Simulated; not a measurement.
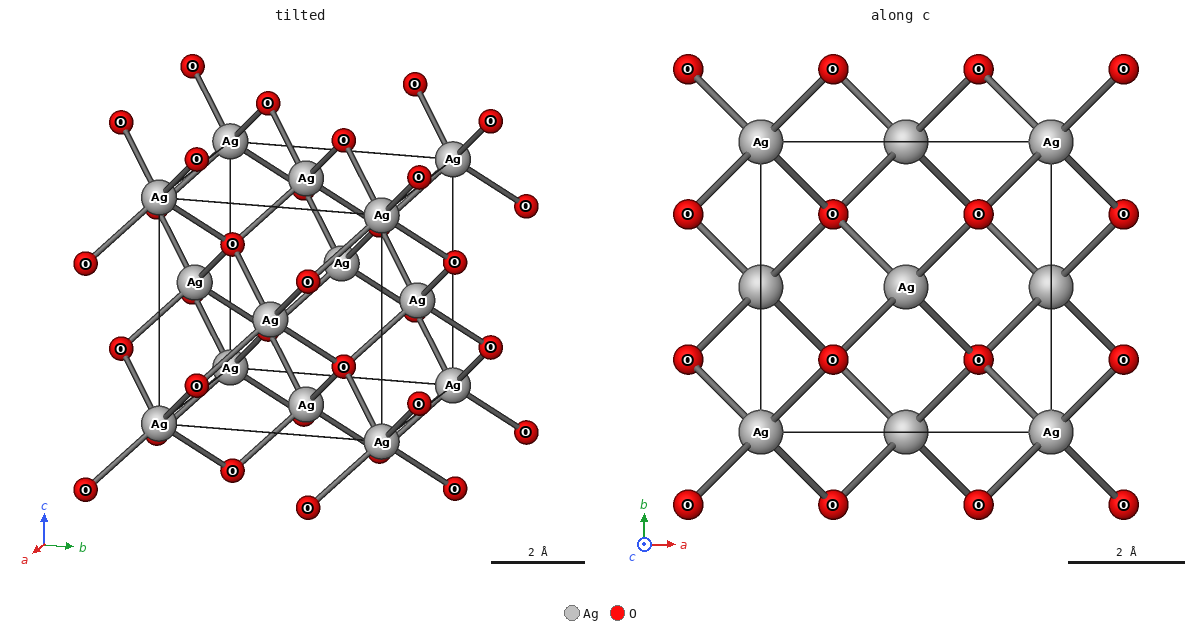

The crystal in a ball-and-stick representation, seen slightly off an axis and along the c axis. Lines trace the edges of the conventional unit cell. Some neighbours outside the box are added. Cell: a = 5.05 Å, b = 5.05 Å, c = 5.05 Å, α = 90.00°, β = 90.00°, γ = 90.00°.

The structure comes from a structure as deposited in the Crystallography Open Database. Earlier steps of the study may have refined or changed the cell and positions. A calculation with the program used it as input.

> Characterise what is shown.

Its composition is AgO. The lattice is face-centred cubic and the space group F-43m (No. 216). The structure is of the kind named zinc blende (sphalerite type). One cell contains 4 Ag, 4 O, 8 atoms in all. Ag is coordinated by four O in a tetrahedral arrangement at about 2.2 Å. About every O there are four Ag in a tetrahedral arrangement at about 2.2 Å. The bonds build a three-dimensional framework.

The calculation used DFT PBE, scalar-relativistic, plane waves, PAW, with a kinetic-energy cutoff of 420 eV, k-points about 0.15 Å⁻¹ apart, Gaussian smearing of 0.1 eV, no spin polarisation.

> Is the electronic structure metallic or gapped?

A metal: bands cross the Fermi level.

> What does a Bader analysis give?

Ag +0.85 e; O -0.85 e.

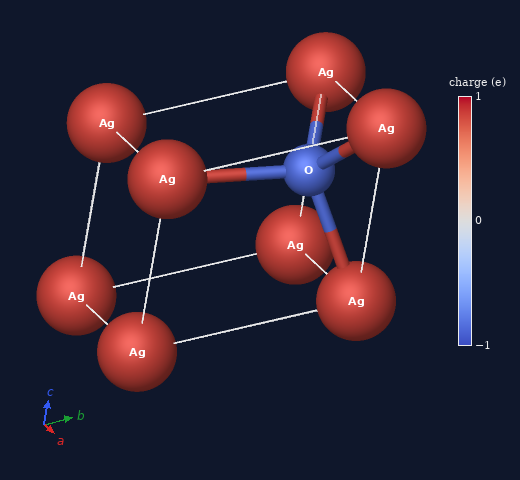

The atoms coloured by those charges. The run's cell of 2 atoms is drawn, so axes and origin can differ from the first picture.

> Has the structure come to rest?

Yes. All forces vanish to within 0.01 eV/Å. The pressure is 0.0 GPa, close to zero.

Timing: the PBE single point behind this (2 atoms in its input) took 30 s of wall time on one thread (processor not recorded). The program was a development build.
